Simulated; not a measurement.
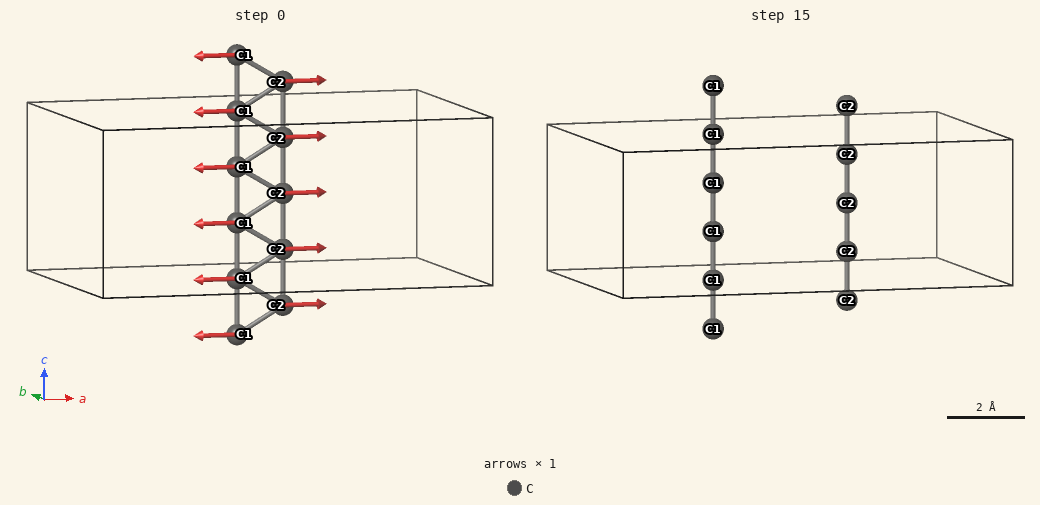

The structure of a wire of composition C before (left) and after (right) a relaxation, at one scale. The red arrows give the displacements (the part carried along by the change of the cell is left out), at their true length.

The picture is a ball-and-stick view of the 3 repeat of the cell, with the vacuum cut short, seen slightly off an axis.

Case: strip chain of atoms.

Method: DFT PBE, scalar-relativistic, plane waves, PAW. (plane-wave cutoff 420 eV; k-point mesh 1 × 1 × 43; occupations gaussian; smearing width 0.05 eV; collinear spin; cell relaxed at fixed a, b, alpha, beta, gamma; force threshold 0.01 eV/Å; at most 45 steps)

Describe what moved and what it gained.

The largest moves relative to the structure's centre, 1.20 Å, are those of C1 and C2. Along the periodic axis the drawn cell goes c 4.426 → 3.848 Å (−13.1 %). Near-neighbour distances that change, for instance: C1–C2 1.454 → 3.714 Å, C1–C1 1.475 → 1.283 Å. Near contacts open: C1–C2 (1.45 → 3.71 Å). The energy falls by 4.503 eV per cell of the calculation in 13 accepted moves (15 points after the start). Largest force component: 7.9 eV/Å at the start, under 0.0001 eV/Å at the end. The SCF was repeated twice at an unchanged geometry on a basis and grid sized afresh for the cell, which shifted the energy by 3.0 meV per cell of the calculation at most. The program noted that the starting moments weren't kept. The run may lie on a higher electronic state than the lowest, so the end point isn't shown to be the ground-state structure. Cost: 23 s on 2 threads of Intel(R) Xeon(R) 6975P-C (Granite Rapids), on a shared host, peak memory 0.45 GiB.

Limits of the set-up: the k-point mesh may be coarse for a cell with partly filled bands.
